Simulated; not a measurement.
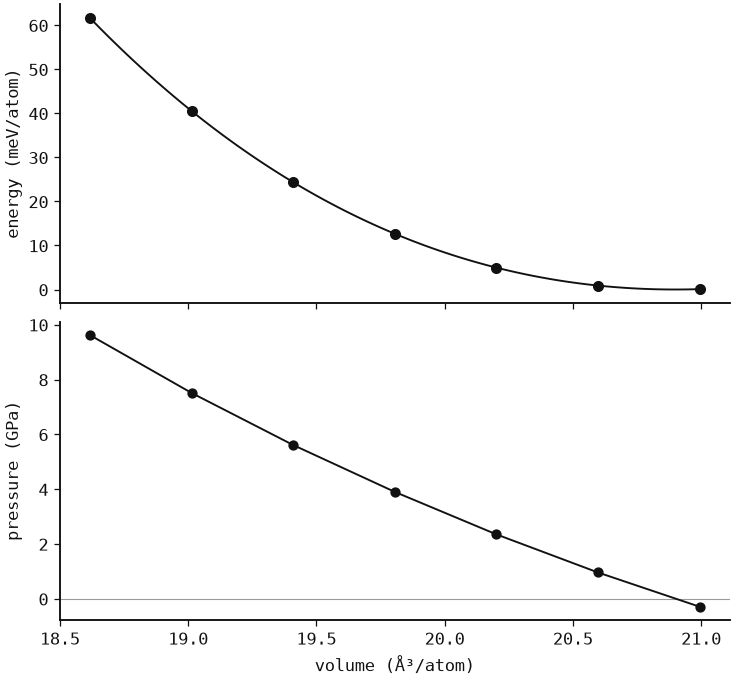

Method: plane-wave DFT, no spin polarisation; energies at scaled volumes of the given cell, shape and fractions fixed, counted from the fit's minimum, third-order Birch-Murnaghan fit. Level: rPW86-PBE.

k mesh 8×8×3; occupations Fermi–Dirac; smearing width 0.05 eV; potentials built-in PAW; wave cutoff 420 eV; density cutoff 1680 eV.

Cell as given: a = 3.823 Å, b = 3.823 Å, c = 12.520 Å, α = 90.00°, β = 90.00°, γ = 120.00°; 8 atoms.

Figure. Energy and pressure against volume for ZnS, space group P6_3mc (No. 186).

A third-order Birch–Murnaghan fit gives V0 = 20.90 Å³/atom, B0 = 64.3 GPa and B′ = 4.4. The energy falls from 61.66 meV/atom at volume 18.62 Å³/atom to 0.09 meV/atom at 20.99 Å³/atom. The pressure falls from 9.62 GPa at volume 18.62 Å³/atom to −0.29 GPa at 20.99 Å³/atom, and changes sign near 20.90 Å³/atom.

Limits of the calculation: the functional was run on potentials made for another functional; the atomic fractions, and in a volume scan the shape, are frozen while scaling, which makes layered, chain and framework solids too stiff.

The rPW86-PBE equation of state behind this (8 atoms in its input) needed 49 s of wall time on 2 threads of Arm Neoverse V2. The host was shared with other jobs. The program was a development build.
